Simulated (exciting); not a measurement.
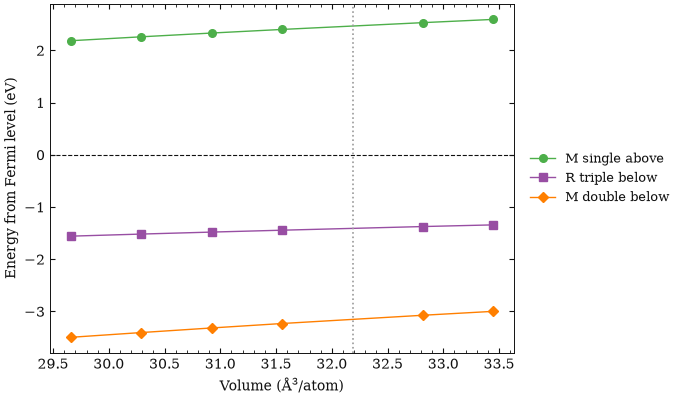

Levels at named k points against volume, from the Fermi level of each run. Each is named by its point, its degeneracy (spin aside) and its side of the Fermi level at the middle volume, where it is the nearest level on that side. One run is left out (dotted line).

System: simple cubic Sb, space group Pm-3m (No. 221), 1 atom in the cell. The cell is scaled at fixed shape and fractional positions; at the middle volume, cubic a = 3.160 Å. Level of theory: PBEsol, all-electron LAPW+lo, shipped species files, valence relativity iora*, no spin polarisation, no spin-orbit coupling, 8×8×8 k mesh, Fermi-Dirac smearing of 0.05 eV; code exciting.

```csv
volume,M single above (eV),R triple below (eV),M double below (eV)
29.66 Å³/atom,2.19,−1.56,−3.50
30.29 Å³/atom,2.26,−1.52,−3.40
30.92 Å³/atom,2.33,−1.48,−3.32
31.55 Å³/atom,2.40,−1.44,−3.23
32.82 Å³/atom,2.53,−1.37,−3.07
33.45 Å³/atom,2.59,−1.34,−3.00
```

Q: Estimate the levels at 32.19 Å³/atom.

A: Fits against the logarithm of the volume give +2.47 eV for M single above, −1.41 eV for R triple below and −3.15 eV for M double below. The run gives +2.47, −1.41 and −3.15 eV; the largest miss is under 0.01 eV.

Q: Does any of these levels cross the Fermi level?

A: No: each stays on its side over the whole range; the nearest approach is 1.34 eV.

Spin-orbit coupling is left out, which matters for Sb. This isn't the form of Sb at room conditions, which is rhombohedral. The Fermi level is that of this mesh and smearing.

Wall-clock times: PBEsol equation of state (6 runs), 40 to 45 s each; PBEsol single point, 45 s. They ran on one thread of Intel Xeon at 2.5 GHz (Skylake/Cascade Lake). Launch command: `OMP_NUM_THREADS=1 exciting_smp`. The times give a sense of scale, and aren't a controlled comparison. The hosts were shared, so the times are rough.
